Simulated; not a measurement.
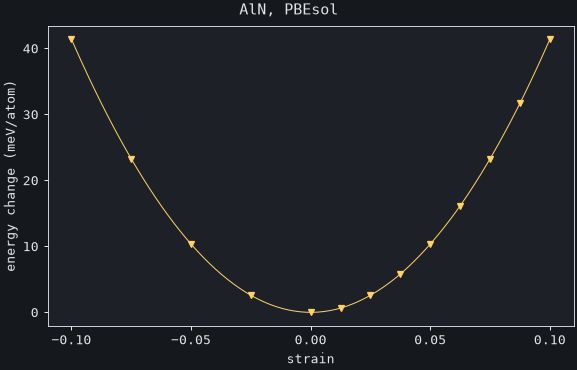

Plotted: energy change against strain for AlN, space group P6_3mc (No. 186).

The given structure:
```xyz
4
Lattice="3.1110 0.0000 0.0000 -1.5555 2.6942 0.0000 0.0000 0.0000 4.9780" Properties=species:S:1:pos:R:3 pbc="T T T"
Al    0.0000    1.7961    0.0000
Al    1.5555    0.8981    2.4890
N     0.0000    1.7961    1.9165
N     1.5555    0.8981    4.4055
```

Computed with an electronic-structure code: homogeneous strain of a crystal along one Voigt pattern with engineering shear, fractional coordinates fixed, by plane-wave density functional theory with PAW datasets, free energies less that of the undisturbed cell, pressure positive in compression; scalar-relativistic. Level: PBEsol, no spin polarisation.

- wave cutoff: 420 eV
- k mesh: 9×9×6
- occupations: Gaussian
- smearing width: 0.05 eV
- k shift: (0, 0, 0) (mesh steps)
- start: as given
- strain pattern: (0, 0, 0, 1, 0, 0) (xx yy zz yz xz xy with engineering shear)

The points at strain −0.075, −0.025, 0.05 and 0.1 follow from computed ones by symmetry.

From this curve and the settings, what does the calculation give for the tensile stress summed over the strain pattern, pressure and gap on the k mesh at the same points?

The tensile stress summed over the strain pattern rises from −12.7 GPa at strain −0.1000 to 12.7 GPa at 0.1000, and changes sign near 0.000. The pressure goes from 1.275 GPa at strain −0.1000 to 1.275 GPa at 0.1000, not monotonically, with a low of 0.564 GPa at 0.0000. The gap on the k mesh stays open and runs from 3.804 eV at strain −0.1000 to 3.804 eV at 0.1000, with its largest value, 4.074 eV, at 0.0000.

```csv
strain,tensile stress summed over the strain pattern (GPa),pressure (GPa),gap on the k mesh (eV)
-0.1000,-12.7,1.275,3.804
-0.0750,-9.5,0.963,3.908
-0.0500,-6.3,0.742,3.993
-0.0250,-3.2,0.609,4.052
0.0000,0.0,0.564,4.074
0.0125,1.6,0.576,4.068
0.0250,3.2,0.609,4.052
0.0375,4.8,0.664,4.027
0.0500,6.3,0.742,3.993
0.0625,7.9,0.842,3.954
0.0750,9.5,0.963,3.908
0.0875,11.1,1.109,3.858
0.1000,12.7,1.275,3.804
```

Note: odd k mesh can miss points on the zone edge; reference crystal is not relaxed.

Time and hardware: 9 of the runs behind this (PBEsol single point; inputs of 4 atoms) took 2.4 to 5.1 s of wall time each (median 2.9 s), on one thread of Arm Neoverse V2 (where recorded). Launch command of the longest: `dft run input.yaml --threads 1 --pin off --max-ram 2560MiB --backend cpu --events-out ev --progress --plain --runs-dir out`. Some hosts were shared with other jobs. The program was a development build.
